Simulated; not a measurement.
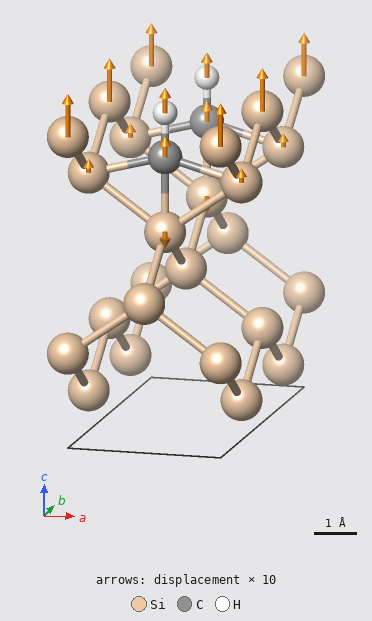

A constrained relaxation of a slab of composition Si6HC (cut from the Fd-3m phase). The starting structure is drawn; orange arrows show the displacements, magnified 10 times.

A ball-and-stick model of the 1 × 2 repeat of the cell, outlined in the plane, without the vacuum, seen slightly off an axis.

Case: CH put at a hollow Si-Si site. The slab is the (1 0 0) face of Si with CH on it. 3 atoms are held fixed.

Level of theory: DFT PBEsol, scalar-relativistic, plane waves, PAW. (plane-wave cutoff 420 eV; k-point mesh 8 × 8 × 1; occupations gaussian; smearing width 0.05 eV; collinear spin; dipole correction; atoms relaxed in a fixed cell; force threshold 0.03 eV/Å; at most 70 steps)

Q: Which element moves most?

A: Silicon: up to 0.11 Å, against 0.06 Å for hydrogen.

Q: What did the optimiser do to the structure, and how much energy did it gain?

A: A Si atom moves most: 0.11 Å along the normal (+c). By element the largest moves are Si 0.11 Å, H 0.06 Å, C 0.05 Å. The cell stays as it was. Near-neighbour distances that change, for instance: C–Si 1.872 → 1.966 Å, Si–Si 2.354 → 2.399 Å, Si–Si 2.337 → 2.380 Å, Si–Si 2.348 → 2.325 Å. Among the angles between lasting bonds that change: Si–Si–Si 109.4° → 106.4°, Si–Si–Si 110.5° → 107.6°. Over 4 geometry steps the energy falls by 68.8 meV per cell of the calculation. Largest force component left free by the constraints: 1.4 eV/Å at the start, 0.01 eV/Å at the end. The program noted that the starting moments weren't kept.

Limits of the set-up: the periodic images lie only 3.8 Å apart, so the values are limited by the cell's size.

The PBEsol relaxation behind this (8 atoms in its input) took 4.9 min of wall time on one thread of Arm Neoverse V2, with a peak memory of 0.81 GiB. Launch command: `dft run input.yaml --threads 1 --pin off --max-ram 2560MiB --backend cpu --events-out ev --progress --plain --runs-dir out`. The host was shared with other jobs. The program was a development build.
